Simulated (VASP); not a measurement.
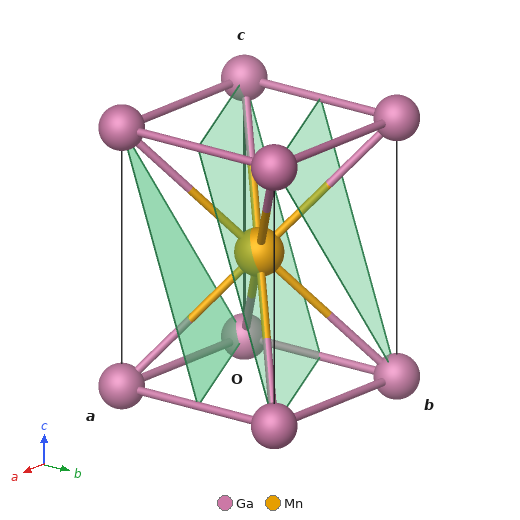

For MnGa, a cell listed in the Materials Project, as set up for an electronic-structure calculation: every member of one family of equally spaced planes, hx + ky + lz = a whole number, that cuts the unit cell is shaded (one member passes through the origin O). The drawing is computed from the coordinates (standard cell, symmetry found to 0.002 Å).

a = 2.684 Å, b = 2.684 Å, c = 3.748 Å, α = 90.00°, β = 90.00°, γ = 90.00°.

### What are the Miller indices?

(1 −2 −1); the opposite sign names the same planes. The member next to the origin meets the axes a at 1, b at −1/2, c at −1.

### What is the spacing?

d = 1.143 Å.

### Which atoms of the cell lie in these planes (within 0.03 Å)?

The Ga atom, the Mn atom.

### The space group is P4/mmm (No. 123). How many reflections hkl are equivalent to this one (itself included), and does it occur?

16 reflections are equivalent in the Laue class 4/mmm. The space group allows the reflection.

Run time: the PBE single point behind this (2 atoms in its input) needed 52 s of wall time on one MPI rank of AMD EPYC 9R45 (Zen 5). Launch command: `mpirun -np 1 vasp_std > vasp.out`. The host was shared with other jobs.
